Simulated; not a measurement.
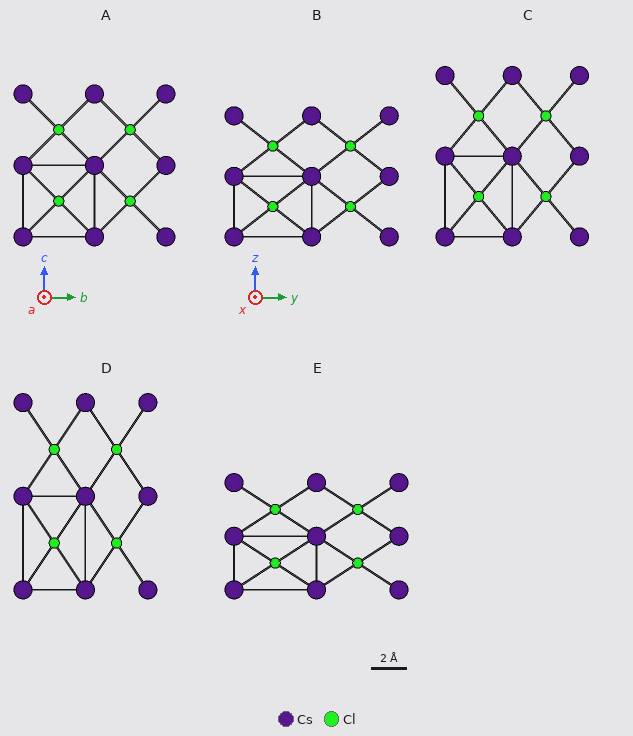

Energy scan for solid CsCl (Pm-3m), in which the ratio of the cell's length along z to its lengths across, counted as 1 for the reference, is changed at fixed volume (a tetragonal or Bain path), with the atoms kept at their fractional coordinates. x, y and z are the Cartesian axes of the input. Style: ball-and-stick. Shown: the cell of the calculation, repeated 2 × 2 × 2 with one cell outlined, along the a axis.

Level of theory: DFT r2SCAN, scalar-relativistic, plane waves, PAW. (plane-wave cutoff 500 eV; k-point mesh 6 × 6 × 6; occupations gaussian; smearing width 0.05 eV; no spin polarisation). Energies (free energies at the smearing named) are counted from the cell as listed in its source, which wasn't relaxed.

Rank the frames from lowest to highest energy.

Lowest first: A (the relative ratio 1.00, 0 meV/atom), C (the relative ratio 1.20, 70 meV/atom), B (the relative ratio 0.78, 155 meV/atom), D (the relative ratio 1.50, 403 meV/atom), E (the relative ratio 0.65, 618 meV/atom). Over the whole scan: the lowest computed point lies at the relative ratio 1.00 (0 meV/atom). At the ends of the scan the energy is 618 meV/atom (0.65) and 403 meV/atom (1.50). The distortion takes the space group from Pm-3m to P4/mmm. At the relative ratio 1.50 the cell of the drawing goes a 4.123 → 3.602 Å, b 4.123 → 3.602 Å, c 4.123 → 5.403 Å.

Cost: 12 of the runs behind this (r2SCAN single point; inputs of 2 atoms) took 4.5 to 8.1 s of wall time each (median 6.6 s), on one thread of Arm Neoverse V1. Launch command: `dft run input.yaml --threads 1 --pin off --max-ram 2560MiB --backend cpu --events-out ev --progress --plain --runs-dir out`. The hosts were shared with other jobs. The program was a development build.
